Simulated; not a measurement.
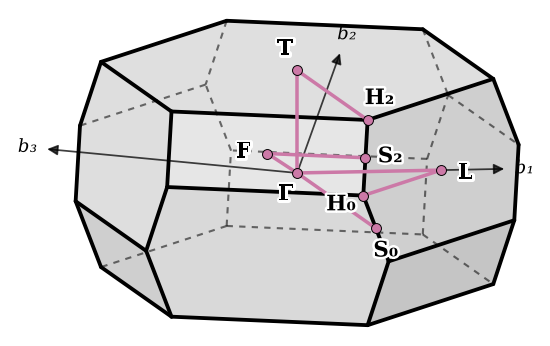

The first Brillouin zone and its special points. Crystal: CdCl₂, a calculation's input that goes back to an entry of the Crystallography Open Database (an earlier step may have relaxed or displaced it). All values are computed from the atomic coordinates in the standard setting (tolerance 0.002 Å).

Space group R-3m (No. 166, hexagonal axes); a = 3.853 Å, b = 3.853 Å, c = 17.458 Å, α = 90.00°, β = 90.00°, γ = 120.00°.

Labels and path follow the convention of Hinuma et al. (2017), as computed by seekpath; the arrows show the directions of the reciprocal primitive vectors b₁, b₂, b₃, in which coordinates are given; lengths include the factor 2π.

> List the special points with their coordinates and distances from Γ.

```json
{"point": "Γ", "k₁": "0", "k₂": "0", "k₃": "0", "length of k (1/Å)": "0.000"}
{"point": "T", "k₁": "1/2", "k₂": "1/2", "k₃": "1/2", "length of k (1/Å)": "0.540"}
{"point": "L", "k₁": "1/2", "k₂": "0", "k₃": "0", "length of k (1/Å)": "0.958"}
{"point": "F", "k₁": "1/2", "k₂": "0", "k₃": "1/2", "length of k (1/Å)": "1.008"}
{"point": "S₀", "k₁": "0.346", "k₂": "−0.346", "k₃": "0", "length of k (1/Å)": "1.127"}
{"point": "S₂", "k₁": "0.654", "k₂": "0", "k₃": "0.346", "length of k (1/Å)": "1.127"}
{"point": "H₀", "k₁": "1/2", "k₂": "−0.191", "k₃": "0.191", "length of k (1/Å)": "1.143"}
{"point": "H₂", "k₁": "0.809", "k₂": "0.191", "k₃": "1/2", "length of k (1/Å)": "1.143"}
```

> What is the zone's volume?

(2π)³ over the primitive cell's volume of 74.83 Å³: 3.31 Å⁻³.

The r2SCAN single point behind this (3 atoms in its input) took 8.6 s of wall time on one thread (processor not recorded). Command: `dft run input.yaml --threads 1 --pin off --max-ram 1228MiB --backend cpu --events-out ev --progress --plain --runs-dir out`. The program was a development build.
